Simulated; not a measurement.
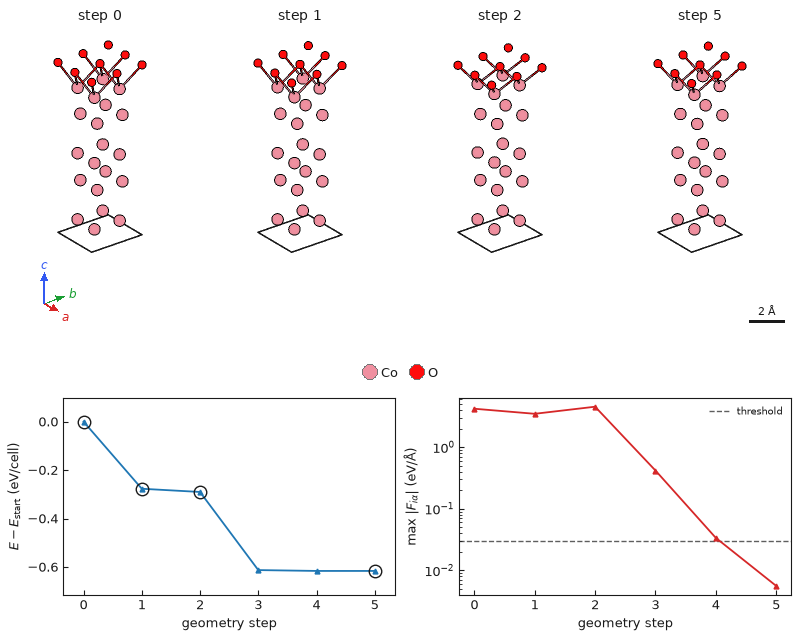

Frames of a constrained relaxation of a slab of composition Co₅O (cut from the P6_3/mmc phase), marked on the history of the run. Style: ball-and-stick. Shown: the 2 × 2 repeat of the cell, outlined in the plane, without the vacuum, slightly off an axis.

Case: O put at a hollow Co-Co-Co site. The slab is the (0 0 1) face of Co with O on it. 2 atoms are held fixed.

Method: DFT PBEsol, scalar-relativistic, plane waves, PAW. (plane-wave cutoff 420 eV; k-point mesh 12 × 12 × 1; occupations gaussian; smearing width 0.1 eV; collinear spin; dipole correction; atoms relaxed in a fixed cell; force threshold 0.03 eV/Å; at most 70 steps)

### Describe the path.

The largest move is that of a Co atom, 0.18 Å along the normal (+c). By element the largest moves are Co 0.18 Å, O 0.08 Å. The cell doesn't change. Among the contacts that change: Co–Co 2.393 → 2.557 Å, Co–O 1.924 → 1.762 Å, Co–Co 2.453 → 2.412 Å, Co–Co 2.444 → 2.467 Å. Bond angles that change, for instance: O–Co–O 79.3° → 88.4°, Co–O–Co 79.3° → 88.4°. Over 5 geometry steps the energy falls by 0.617 eV per cell of the calculation. The largest force component left free by the constraints goes from 4.2 to 0.0056 eV/Å. Cost: 5.2 min on 2 threads of Intel(R) Xeon(R) Processor @ 2.50GHz (Skylake/Cascade Lake), with other jobs on the host, peak memory 0.66 GiB. From step 0 to 1: the O atom moves most (0.04 Å), energy −0.277 eV per cell of the calculation. From step 1 to 2: a Co atom moves most (0.19 Å), energy −13.3 meV per cell of the calculation. From step 2 to 5: the O atom moves most (0.10 Å), energy −0.326 eV per cell of the calculation.

```tsv
step	E − E(0), meV/atom	largest force component, eV/Å
0	0.00	4.2031
1	-46.18	3.4796
2	-48.40	4.5348
3	-102.16	0.4180
4	-102.75	0.0337
5	-102.75	0.0056
```

Limits of the set-up: the periodic images lie only 2.5 Å apart, so the values are limited by the cell's size.
